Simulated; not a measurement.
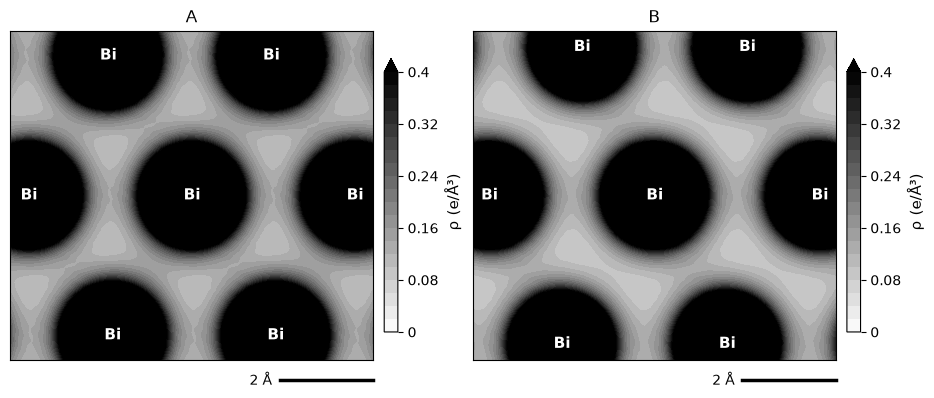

Bi. The valence electron density of two cells that differ in size and shape, on the (100) plane of each (indices in the axes of the calculation cell), at one length scale and on one colour scale: B has 32.5 Å³ an atom and A 29.3.

Level of theory: DFT PBE+D3(BJ), scalar-relativistic, plane waves, PAW.

The density is the valence pseudo-density of a PAW calculation; it isn't the true density close to the nuclei.

**What does the compression do to the bonding and the properties?**

From the larger cell to the smaller, the shortest Bi–Bi contact goes from 3.52 to 3.43 Å, and the density at its midpoint from 0.13 to 0.15 e/Å³; the pressure goes from −3.5 to 2.0 GPa.

Timing: of two timed runs behind this (PBE+D3(BJ) single point), the shorter took 6.1 s of wall time and the longer 7.3 s, on one thread of Intel Xeon 6975P-C (Granite Rapids). The hosts were shared with other jobs. The program was a development build.
